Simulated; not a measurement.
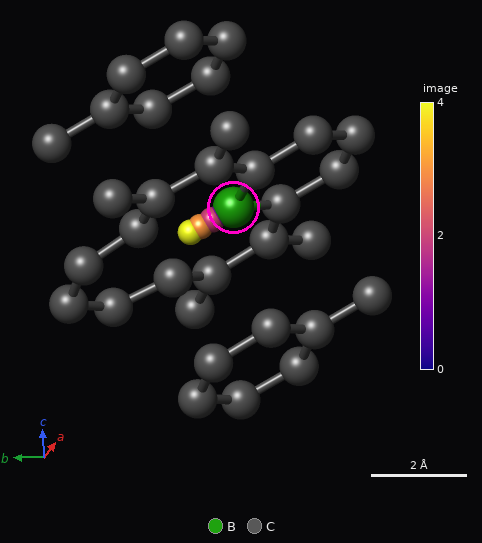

A nudged-elastic-band calculation for a defect cell of composition BC30 (31 atoms in the cell). Images are numbered from 0 (start) to 4 (end). The start is drawn whole; smaller spheres mark the moving atoms (B) in the later images, joined by lines and coloured by the number of the image. The picture is a ball-and-stick view of the atoms within 4.1 Å of the middle of the path, seen from a free direction. The moving atom is ringed, with any periodic copies. Bonds to atoms that aren't drawn are left out.

Computed with DFT PBE+D3(BJ), scalar-relativistic, plane waves, PAW. Run with plane-wave cutoff 420 eV; k-point mesh 2 × 2 × 2; Gaussian smearing 0.02 eV; spin collinear; 3 movable images; climbing image.

Question: Describe the path and its energy.

Answer: The B atom travels furthest, 1.05 Å from end to end, along [−1 2 −1], on a straight line. At the highest image its nearest neighbour (C) is 1.81 Å away, against 1.52 Å at the start, and the surrounding atoms stand up to 0.09 Å off the mean of their end positions. Breaking: 2 B–C (1.52 → 2.30–2.31 Å). Forming: 2 B–C (2.30–2.31 → 1.52 Å). The barrier is about 0.52 eV in both directions, with image 2 at the top; the ends have the same energy. The band is converged.

Limits of the set-up: the k-point mesh may be coarse for a cell with partly filled bands; the periodic images lie only 6.6 Å apart, so the values are limited by the cell's size.

Timing: a run of the PBE+D3(BJ) path search behind this (31 atoms in its input) took 4 min of wall time on 4 threads of Arm Neoverse V2, with a peak memory of 1.6 GiB. Launch command: `dft run input.yaml --threads 4 --pin off --max-ram 8192MiB --backend cpu --events-out ev --progress --plain --runs-dir out`. The host was shared, so the time is rough. The program was a development build.
